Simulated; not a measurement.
**Hf3N2: single-point calculation (part 2 of 2)**

The same run, continued: Hf3N2 (slab, 20 atoms in the cell); DFT PBE, scalar-relativistic, plane waves, PAW, no spin polarisation; cutoff 420 eV, 11×5×1 k-mesh, Gaussian smearing of 0.1 eV. The structure derives from a Materials Project entry. It belongs to a series of runs on one base structure; here: (0 1 2) slab cut from the bulk.

Geometry of the input (Å; fractional positions):
```
3.2261  0.0000  0.0000
0.0000  8.0133  0.0000
0.0000  0.0000  25.2635
N  0.5000  0.8164  0.2969
Hf 0.0000  0.6264  0.3204
Hf 0.5000  0.2925  0.3330
N  0.0000  0.1026  0.3565
Hf 0.5000  0.9190  0.3804
N  0.0000  0.7354  0.4044
Hf 0.5000  0.5454  0.4279
Hf 0.0000  0.2115  0.4405
N  0.5000  0.0215  0.4640
Hf 0.0000  0.8379  0.4880
N  0.5000  0.6543  0.5120
Hf 0.0000  0.4643  0.5355
Hf 0.5000  0.1305  0.5481
N  0.0000  0.9405  0.5716
Hf 0.5000  0.7569  0.5956
N  0.0000  0.5733  0.6196
Hf 0.5000  0.3833  0.6431
Hf 0.0000  0.0494  0.6556
N  0.5000  0.8594  0.6791
Hf 0.0000  0.6758  0.7031
```

## Output, continued
```
  k-point 0: bands = ["-56.1782", "-55.7763", "-55.6634", "-55.4788", "-55.3570", "-55.2405", "-55.0243", "-54.9909", "-54.9741", "-54.9338", "-54.8934", "-54.8448", "-25.1295", "-24.8509", "-24.7536", "-24.6768", "-24.5795", "-24.4987", "-24.3953", "-24.3720", "-24.3335", "-24.2444", "-24.2256", "-24.1393", "-24.1153", "-24.0772", "-23.9613", "-23.9216", "-23.8780", "-23.8624", "-23.8282", "-23.8202", "-23.7874", "-23.7591", "-23.6710", "-23.6220", "-23.5549", "-23.5486", "-23.5099", "-23.5036",
      "-23.5012", "-23.4505", "-23.4428", "-23.4132", "-23.4030", "-23.3946", "-23.3933", "-23.3365", "-9.4180", "-8.9009", "-8.5699", "-8.3579", "-8.2697", "-8.1335", "-7.3794", "-6.1818", "-6.1763", "-6.1479", "-6.1348", "-6.1229", "-6.0433", "-6.0368", "-5.7421", "-5.7005", "-5.6998", "-5.6940", "-5.6817", "-5.6745", "-5.6706", "-5.6573", "-5.5928", "-5.5897", "-5.5851", "-5.5690", "-5.5599", "-5.5588", "-5.5487", "-5.4798", "-5.4572", "-5.4550",
      "-5.4237", "-5.4108", "-5.3507", "-5.3397", "-5.3350", "-5.3200", "-5.3193", "-5.3137", "-5.3077", "-5.2772", "-5.2661", "-5.1724", "-5.1707", "-5.1664", "-5.1506", "-5.1293", "-5.1209", "-5.1043", "-5.0384", "-5.0189", "-4.9906", "-4.9817", "-4.9675", "-4.9624", "-4.9544", "-4.9464", "-4.9405", "-4.9330", "-4.9284", "-4.9267", "-4.9235", "-4.9211", "-4.9192", "-4.9100", "-4.9056", "-4.9029", "-4.8953", "-4.8903", "-4.8889", "-4.8862",
      "-4.8790", "-4.8698", "-4.8676", "-4.8635", "-4.8554", "-4.8482", "-4.8444", "-4.8394", "-4.8319", "-4.8260", "-4.8238", "-4.8117", "-4.8111", "-4.8028", "-4.7964", "-4.7913", "-4.7810", "-4.7653", "-4.7602", "-4.7578", "-0.5573", "-0.3599", "0.2834", "0.6403", "0.9305", "1.0645", "1.5803", "1.6028", "1.7098", "1.7601", "1.8604", "2.0430", "2.2140", "2.2722", "2.4233", "2.6329", "2.6595", "2.8899", "3.0169", "3.1592",
      "3.7629", "3.7995", "3.8678", "4.1801", "4.3712", "4.7602", "4.9615", "5.5442", "5.7623", "5.8867", "5.9482", "6.3775", "6.5148", "6.6918", "6.8571", "6.9800", "7.1502", "7.4428", "7.6237", "7.8765", "7.9378", "7.9417", "8.1173", "8.2706", "8.3977", "8.5164", "8.7844", "8.8626", "8.8729", "9.0778", "9.2000", "9.2223", "9.2507", "9.4367", "9.4714", "9.6307", "9.7379", "9.8605", "9.8800", "9.9547",
      "10.1618", "10.1914", "10.3167", "10.5180", "10.5618", "10.6645", "10.7681", "10.7946", "10.8422", "11.0661", "11.1342", "11.1946"]
  k-point 1: bands = ["-56.1782", "-55.7763", "-55.6634", "-55.4788", "-55.3570", "-55.2406", "-55.0243", "-54.9910", "-54.9741", "-54.9338", "-54.8934", "-54.8447", "-25.1288", "-24.8533", "-24.7520", "-24.6833", "-24.5836", "-24.4987", "-24.3927", "-24.3719", "-24.3323", "-24.2443", "-24.2437", "-24.1285", "-24.1085", "-24.0650", "-23.9541", "-23.9103", "-23.8788", "-23.8628", "-23.8259", "-23.8183", "-23.7898", "-23.7641", "-23.6762", "-23.6229", "-23.5530", "-23.5489", "-23.5187", "-23.5044",
      "-23.4984", "-23.4500", "-23.4414", "-23.4210", "-23.4136", "-23.3918", "-23.3878", "-23.3365", "-9.4012", "-8.8948", "-8.5726", "-8.3699", "-8.2745", "-8.1359", "-7.3822", "-6.1819", "-6.1764", "-6.1479", "-6.1348", "-6.1229", "-6.0433", "-6.0368", "-5.7439", "-5.7006", "-5.6998", "-5.6940", "-5.6817", "-5.6745", "-5.6706", "-5.6579", "-5.5928", "-5.5899", "-5.5851", "-5.5690", "-5.5599", "-5.5591", "-5.5489", "-5.4799", "-5.4571", "-5.4550",
      "-5.4237", "-5.4108", "-5.3509", "-5.3397", "-5.3350", "-5.3201", "-5.3193", "-5.3137", "-5.3077", "-5.2775", "-5.2662", "-5.1724", "-5.1707", "-5.1664", "-5.1506", "-5.1293", "-5.1223", "-5.1037", "-5.0383", "-5.0189", "-4.9907", "-4.9818", "-4.9677", "-4.9623", "-4.9538", "-4.9464", "-4.9405", "-4.9328", "-4.9282", "-4.9264", "-4.9237", "-4.9213", "-4.9206", "-4.9101", "-4.9058", "-4.9035", "-4.8954", "-4.8903", "-4.8889", "-4.8863",
      "-4.8789", "-4.8688", "-4.8676", "-4.8630", "-4.8553", "-4.8481", "-4.8446", "-4.8392", "-4.8325", "-4.8261", "-4.8254", "-4.8117", "-4.8100", "-4.8020", "-4.7962", "-4.7914", "-4.7809", "-4.7652", "-4.7602", "-4.7575", "-0.4803", "-0.3872", "0.3130", "0.6049", "0.9371", "1.0650", "1.4738", "1.5732", "1.7108", "1.7517", "1.8147", "2.0009", "2.2122", "2.2539", "2.3199", "2.6392", "2.7081", "2.9072", "3.0630", "3.1389",
      "3.7641", "3.8028", "4.1061", "4.3396", "4.6229", "4.8404", "4.9638", "5.4793", "5.7614", "5.8462", "5.9813", "6.3488", "6.4764", "6.6504", "6.7536", "6.9688", "7.0548", "7.1213", "7.2264", "7.6661", "7.8388", "8.0726", "8.1329", "8.3741", "8.5631", "8.5686", "8.7758", "8.8545", "9.0596", "9.1350", "9.2371", "9.3295", "9.3963", "9.4029", "9.5207", "9.5531", "9.7172", "9.8401", "9.9773", "10.1545",
      "10.1808", "10.3087", "10.4076", "10.4210", "10.5969", "10.6013", "10.7704", "10.7739", "10.9134", "10.9681", "11.0909", "11.1490"]
  k-point 2: bands = ["-56.1782", "-55.7762", "-55.6634", "-55.4788", "-55.3569", "-55.2406", "-55.0243", "-54.9910", "-54.9741", "-54.9337", "-54.8935", "-54.8447", "-25.1277", "-24.8572", "-24.7494", "-24.6933", "-24.5898", "-24.4986", "-24.3885", "-24.3717", "-24.3303", "-24.2661", "-24.2441", "-24.1137", "-24.1012", "-24.0455", "-23.9516", "-23.8913", "-23.8756", "-23.8635", "-23.8215", "-23.8129", "-23.7944", "-23.7634", "-23.6825", "-23.6329", "-23.5496", "-23.5494", "-23.5317", "-23.5056",
      "-23.4981", "-23.4493", "-23.4461", "-23.4363", "-23.4141", "-23.3897", "-23.3830", "-23.3365", "-9.3728", "-8.8849", "-8.5767", "-8.3921", "-8.2822", "-8.1386", "-7.3867", "-6.1819", "-6.1765", "-6.1479", "-6.1348", "-6.1229", "-6.0433", "-6.0368", "-5.7467", "-5.7008", "-5.6997", "-5.6938", "-5.6817", "-5.6744", "-5.6706", "-5.6590", "-5.5928", "-5.5902", "-5.5849", "-5.5690", "-5.5599", "-5.5594", "-5.5492", "-5.4800", "-5.4571", "-5.4549",
      "-5.4237", "-5.4108", "-5.3511", "-5.3397", "-5.3350", "-5.3202", "-5.3193", "-5.3138", "-5.3077", "-5.2779", "-5.2662", "-5.1722", "-5.1708", "-5.1664", "-5.1506", "-5.1293", "-5.1244", "-5.1029", "-5.0382", "-5.0190", "-4.9908", "-4.9819", "-4.9681", "-4.9623", "-4.9528", "-4.9464", "-4.9406", "-4.9330", "-4.9280", "-4.9259", "-4.9247", "-4.9216", "-4.9214", "-4.9103", "-4.9061", "-4.9045", "-4.8955", "-4.8903", "-4.8888", "-4.8865",
      "-4.8789", "-4.8676", "-4.8675", "-4.8619", "-4.8552", "-4.8477", "-4.8451", "-4.8390", "-4.8331", "-4.8274", "-4.8263", "-4.8118", "-4.8088", "-4.8010", "-4.7959", "-4.7915", "-4.7808", "-4.7650", "-4.7602", "-4.7571", "-0.4287", "-0.3257", "0.3485", "0.5723", "0.8807", "1.0168", "1.3769", "1.4839", "1.7010", "1.7509", "1.7760", "2.0037", "2.1548", "2.2095", "2.2864", "2.6506", "2.7343", "2.9342", "3.0717", "3.1045",
      "3.7661", "3.8692", "4.5839", "4.6429", "4.9187", "4.9647", "5.1801", "5.3522", "5.6623", "5.7604", "5.9696", "6.2200", "6.3681", "6.4614", "6.5272", "6.7071", "6.8852", "7.0073", "7.1486", "7.3609", "7.7330", "7.9847", "8.2657", "8.3489", "8.5872", "8.6642", "8.6707", "8.9231", "9.1043", "9.1665", "9.3752", "9.5298", "9.5352", "9.6931", "9.6954", "9.7419", "9.8780", "9.9387", "10.0205", "10.1315",
      "10.1989", "10.2747", "10.3387", "10.4515", "10.4869", "10.6362", "10.6534", "10.7388", "10.8946", "10.8988", "11.0157", "11.0268"]
  k-point 17: bands = ["-56.1624", "-55.7578", "-55.6462", "-55.4631", "-55.3407", "-55.2230", "-55.0088", "-54.9723", "-54.9564", "-54.9197", "-54.8773", "-54.8314", "-25.0814", "-24.9098", "-24.8478", "-24.7920", "-24.7572", "-24.5588", "-24.5425", "-24.4815", "-24.3990", "-24.3314", "-24.2596", "-24.2221", "-24.1798", "-24.1289", "-24.1040", "-24.0614", "-24.0005", "-23.9506", "-23.9416", "-23.8971", "-23.8924", "-23.8786", "-23.8027", "-23.7878", "-23.6879", "-23.6704", "-23.6286", "-23.6169",
      "-23.6024", "-23.5571", "-23.5232", "-23.5084", "-23.4941", "-23.4731", "-23.4696", "-23.4142", "-8.6862", "-8.6034", "-8.3498", "-8.2089", "-8.1691", "-7.8934", "-7.1761", "-6.1865", "-6.1748", "-6.1602", "-6.1187", "-6.1121", "-6.0397", "-6.0308", "-5.7105", "-5.6943", "-5.6871", "-5.6784", "-5.6706", "-5.6603", "-5.6395", "-5.6007", "-5.5839", "-5.5758", "-5.5704", "-5.5635", "-5.5365", "-5.5324", "-5.5063", "-5.4698", "-5.4681", "-5.4583",
      "-5.4211", "-5.4085", "-5.3374", "-5.3362", "-5.3304", "-5.3216", "-5.3192", "-5.3110", "-5.3073", "-5.2645", "-5.2578", "-5.1716", "-5.1645", "-5.1558", "-5.1528", "-5.1467", "-5.0978", "-5.0778", "-5.0212", "-5.0085", "-4.9984", "-4.9738", "-4.9717", "-4.9699", "-4.9473", "-4.9451", "-4.9319", "-4.9314", "-4.9258", "-4.9226", "-4.9212", "-4.9180", "-4.9124", "-4.9079", "-4.9039", "-4.8998", "-4.8912", "-4.8881", "-4.8856", "-4.8804",
      "-4.8757", "-4.8706", "-4.8639", "-4.8591", "-4.8527", "-4.8465", "-4.8380", "-4.8329", "-4.8320", "-4.8200", "-4.8151", "-4.8092", "-4.8046", "-4.7918", "-4.7868", "-4.7812", "-4.7756", "-4.7693", "-4.7506", "-4.7417", "-0.4089", "-0.3762", "0.3160", "0.5643", "1.0491", "1.1085", "1.4868", "1.5228", "1.6249", "1.6653", "1.8201", "1.8736", "1.9568", "2.0604", "2.1321", "2.1634", "2.2729", "2.5063", "2.8092", "2.9142",
      "3.3066", "4.3489", "4.3829", "4.5916", "4.9122", "5.1469", "5.2601", "5.5466", "5.7329", "5.9578", "6.0700", "6.2186", "6.3045", "6.4844", "6.5321", "6.9814", "7.0401", "7.2049", "7.5246", "7.7208", "7.8438", "8.0143", "8.1748", "8.5913", "8.8381", "8.9804", "9.1120", "9.3731", "9.5206", "9.6907", "9.8349", "10.0046", "10.0856", "10.3101", "10.4040", "10.5129", "10.6381", "10.7148", "10.8676", "10.9278",
      "11.1279", "11.2157", "11.2882", "11.5704", "11.8755", "12.0103", "12.1005", "12.2133", "12.3207", "12.3479", "12.4068", "12.4798"]
```

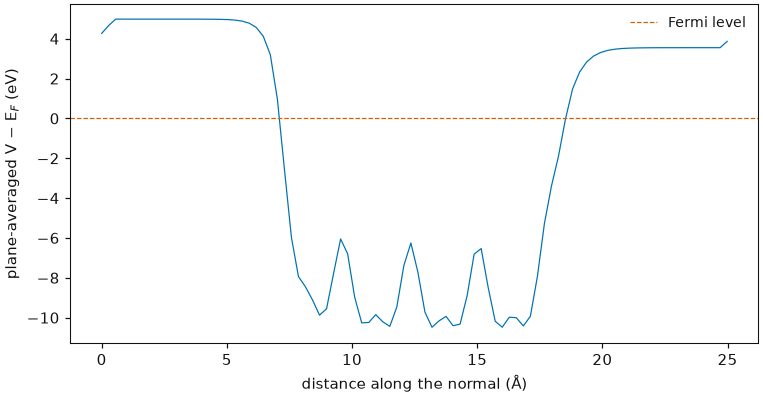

Fig. 1: Plane average of the electrostatic potential energy of an electron across the cell, from the Fermi level. The vacuum level lies 3.55 eV above the Fermi level on the upper side and 4.98 eV on the lower.

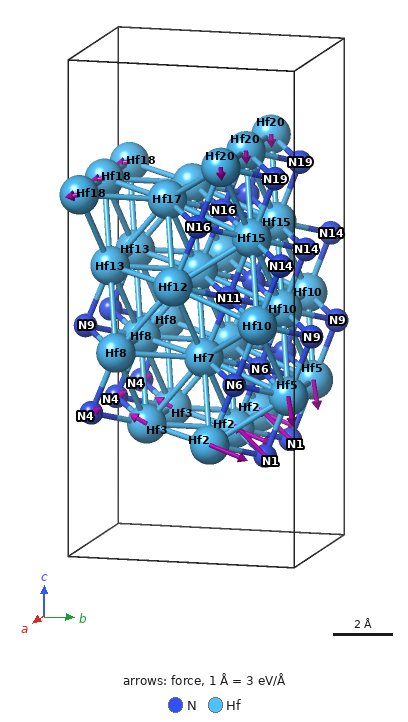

Fig. 2: Forces on the atoms as pink arrows (ball-and-stick view of the 2 × 1 repeat of the cell, with the vacuum cut short, seen slightly off an axis; atoms are numbered from 1 in the order of the input); the smallest are left out. The largest act on N1 (4.63 eV/Å); Hf2 (4.31 eV/Å); Hf5 (3.20 eV/Å); Hf3 (2.12 eV/Å), among others. The geometry is not a stationary point of this energy.

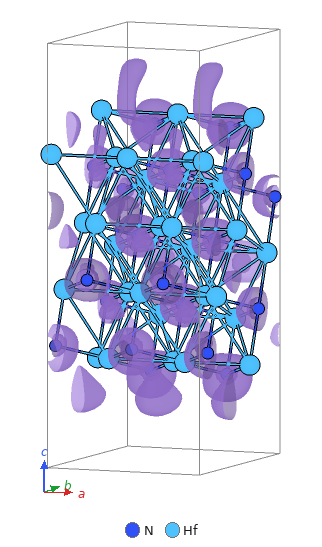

Fig. 3: Isosurface of the ELF at 0.7 (purple), seen slightly off an axis. Core shells and regions of very low density are left out. Sticks mark near contacts. Profiles from the grid: Hf–N (2.27 Å): the ELF peaks at about 0.80 in the valence shell of N, 0.7 Å from its nucleus, and drops to about 0.15 between the two atoms; a polar contact without a shared pair, in a metal. Hf–Hf (3.14 Å): the ELF is about 0.30 at the midpoint (no shared electron pair). In a PAW calculation such maps are meaningful between the atoms, not at the nuclei.

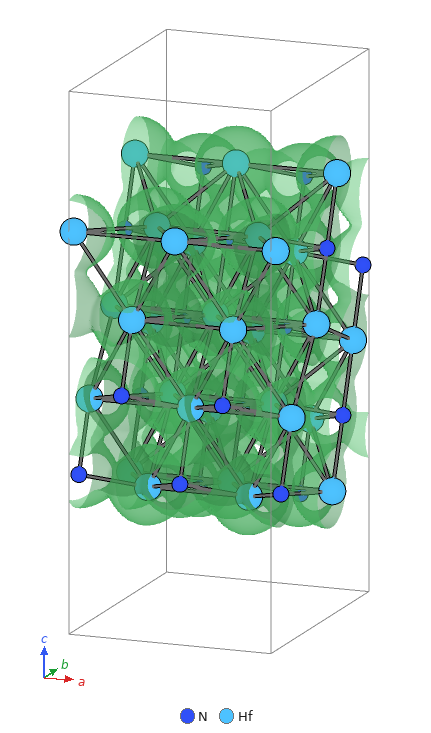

Fig. 4: Isosurface of the valence charge density (pseudo) at 0.3 e/Å³ (green), seen slightly off an axis. Sticks mark near contacts. At this value the density is joined into chains; it holds about 90 % of the electrons treated as valence (semicore included). It is pinched off along the Hf–Hf (3.14 Å) and Hf–Hf (3.22 Å) contacts. On the grid the lowest density along these lines, outside the cores, is 0.49 e/Å³ (Hf–N, 2.27 Å), 0.2 e/Å³ (Hf–Hf, 3.14 Å) and 0.17 e/Å³ (Hf–Hf, 3.22 Å).

The PBE single point behind this (20 atoms in its input) took 33 s of wall time on 8 threads of Intel Xeon 6975P-C (Granite Rapids), with a peak memory of 5.6 GiB. The command was `dft run input.yaml --threads 8 --pin off --max-ram 15360MiB --backend cpu --events-out ev --progress --plain --runs-dir out`. The host was shared, and the program was a development build.
